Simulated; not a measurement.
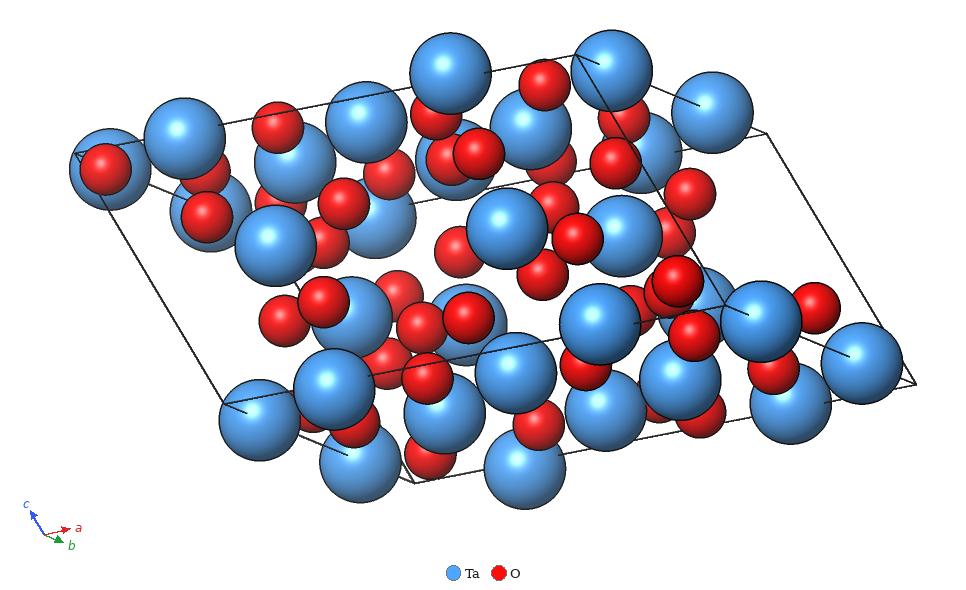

This spheres-only model is shown from a general direction. The lines enclose the conventional unit cell; boundary atoms appear with their images.

Ta2O5, space group Cm (No. 8), a = 12.65 Å, b = 6.99 Å, c = 7.15 Å, α = 90.00°, β = 121.84°, γ = 90.00°.

Method used: unnamed code, DFT r2SCAN, scalar-relativistic, plane waves, PAW. It ran with a 500 eV plane-wave basis, k-points about 0.27 Å⁻¹ apart, Gaussian smearing of 0.02 eV, no spin polarisation.

Is the electronic structure metallic or gapped?

An insulator at this level, with a gap of 3.66 eV on the k-mesh (the true edges may lie between mesh points, so the gap can be somewhat smaller).

It goes back to a structure listed in the Materials Project. Earlier steps of the study, as a rule a relaxation of our own, may have changed the cell and positions, so they can lie some per cent off the listed ones. It was the input of a calculation with the program.

Run time: the run behind this (21 atoms in its input, 2 SCF iterations) took 2.1 min of wall time on 4 threads of Intel Xeon at 2.5 GHz (Skylake/Cascade Lake), with a peak memory of 1.8 GiB. The host was shared, and the program was a development build.
